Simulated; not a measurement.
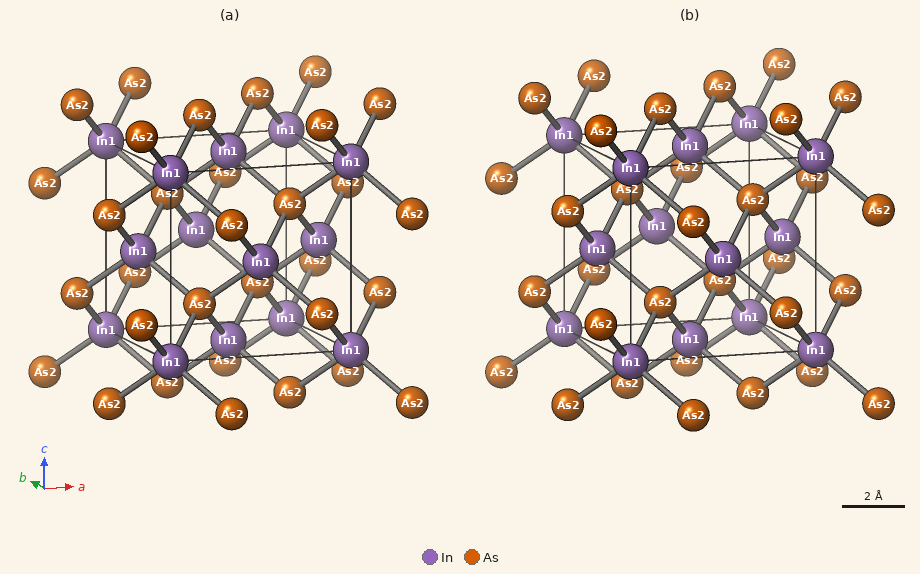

Left: a symmetric starting cell of InAs (made from another compound by putting As in place of Sb). Right: the same structure after one change, at the same scale. The picture is a ball-and-stick view of the conventional cell (4 times the calculation's cell), seen slightly off an axis. Lengths and directions refer to the drawn axes.

All numbers below come from an electronic-structure code, DFT PBE, scalar-relativistic, plane waves, PAW. Settings: plane-wave cutoff 420 eV; k-point mesh 12 × 12 × 12; occupations gaussian; smearing width 0.1 eV; no spin polarisation.

Question: Which change leads from the left to the right?

Answer: All lengths are scaled by +2.6 % (volume +8.1 %), the atoms keeping their fractional coordinates. No relaxation follows. The starting cell wasn't computed here and needn't be at equilibrium, so the pressure needn't be due to the change alone.

Question: How do the computed properties respond?

Answer: The pressure is −3.4 GPa (not all of it need come from the change, since the unchanged cell can be under pressure at this level too). All forces vanish by symmetry. Near-neighbour distances before and after: As–In 2.685 → 2.756 Å. The space group stays F-43m (No. 216).

Time and hardware: the PBE single point behind this (2 atoms in its input) took 14 s of wall time on one thread (processor not recorded). Launch command: `dft run input.yaml --threads 1 --pin off --max-ram 1331MiB --backend cpu --events-out ev --progress --plain --runs-dir out`. The program was a development build.
